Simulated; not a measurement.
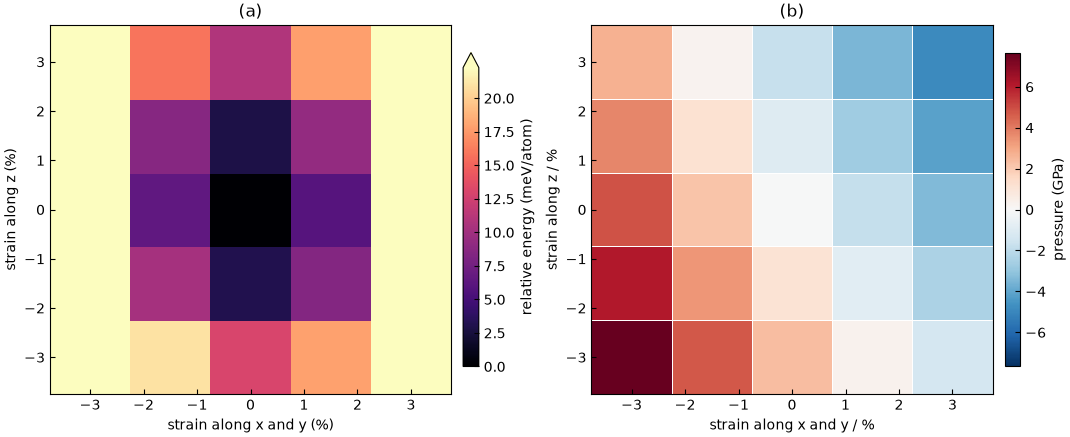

Ge (P6_3/mmc, No. 194; 4 atoms in the cell). The cell is strained homogeneously, by one strain along x and y and another along z, with fractional coordinates fixed (x along [1 0 0], z along [0 0 1] of the conventional cell). Coordinates scanned: (1) strain along x and y; (2) strain along z. The scan uses a 5 × 5 grid. Points are written as (first, second). Energies are in meV/atom, from the lowest grid point. The calculation used DFT PBEsol, scalar-relativistic, plane waves, PAW. Settings: cutoff 420 eV, k-mesh 12×12×8 in the order of the run's cell vectors, gaussian smearing 0.15 eV, no spin polarisation.

Panel (a) is the energy and panel (b) the computed pressure on the same grid.

Drawn: one coloured cell a grid point, one colour for all values above the top of the scale.

**How does the pressure vary over the map, and what is it at the lowest grid point?**

It runs from −4.9 GPa at (3.0 %, 3.0 %) to 7.7 GPa at (−3.0 %, −3.0 %). At the lowest grid point, (0.0 %, 0.0 %), it is 0.0 GPa.
